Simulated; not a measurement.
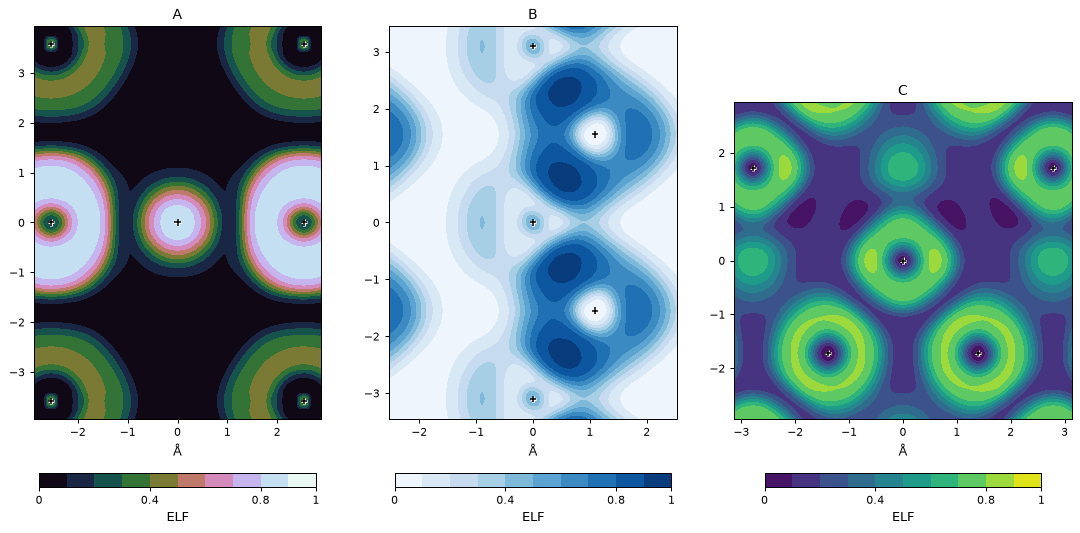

The electron localisation function of 3 systems, each on a plane through atoms (crosses mark nuclei in the plane).

All numbers below come from an electronic-structure code, DFT PBE, scalar-relativistic, plane waves, PAW.

System 1: SiC, the (011) plane of the conventional cell. Space group F-43m.

```
Si C
1.0
     4.37974    0.00000    0.00000
     0.00000    0.00000   -4.37974
     0.00000    4.37974    0.00000
Si C
4 4
Direct
  0.50000 0.50000 0.00000
  0.00000 0.50000 0.50000
  0.00000 0.00000 0.00000
  0.50000 0.00000 0.50000
  0.25000 0.75000 0.25000
  0.75000 0.75000 0.75000
  0.75000 0.25000 0.25000
  0.25000 0.25000 0.75000
```

System 2: NbN, the (110) plane of the conventional cell. Space group P6₃/mmc.

System 3: MnTlCl$_{3}$, the (11̄0) plane of the conventional cell. Space group Pm-3m; a cell that goes back to a database of computed crystals (as listed there, or changed since), not necessarily the ambient phase; spin-polarised.

```cif
data_structure
_symmetry_space_group_name_H-M 'P 1'
_symmetry_Int_Tables_number 1
_cell_length_a 5.0693
_cell_length_b 5.0693
_cell_length_c 5.0693
_cell_angle_alpha 90.000
_cell_angle_beta 90.000
_cell_angle_gamma 90.000
_cell_volume 130.27
loop_
_atom_site_label
_atom_site_type_symbol
_atom_site_fract_x
_atom_site_fract_y
_atom_site_fract_z
_atom_site_occupancy
Mn1 Mn 0.50000 0.50000 0.50000 1
Tl1 Tl 0.00000 0.00000 0.00000 1
Cl1 Cl 0.00000 0.50000 0.50000 1
Cl2 Cl 0.50000 0.50000 0.00000 1
Cl3 Cl 0.50000 0.00000 0.50000 1
```

Q: Which map belongs to which system?

A: Panel A is system 3, MnTlCl$_{3}$: the plane holds Mn, Tl and Cl. Mn–Cl (2.53 Å): the ELF peaks at about 0.85 in the valence shell of Cl, 0.8 Å from its nucleus, and is about 0.35 at the midpoint. Panel B is system 1, SiC: the plane holds Si and C. Si–C (1.90 Å): the ELF peaks at about 0.95 between the atoms (localised, covalent bonding). Panel C is system 2, NbN: the plane holds Nb and N. Nb–N (2.21 Å): the ELF peaks at about 0.80 in the valence shell of N, 0.7 Å from its nucleus, and is about 0.20 at the midpoint (no shared electron pair shows on this line).

Wall-clock times: PBE single point (2 atoms), 17 s on one thread of Intel Xeon 6975P-C (Granite Rapids); PBE cell relaxation (2 runs, 4 to 5 atoms), 28 to 62 s each on one thread of Arm Neoverse V2. Launch command: `dft run input.yaml --threads 1 --pin off --max-ram 2560MiB --backend cpu --events-out ev --progress --plain --runs-dir out`. Each time covers all that its run computed. The hosts were shared, so the times are rough. The program was a development build.
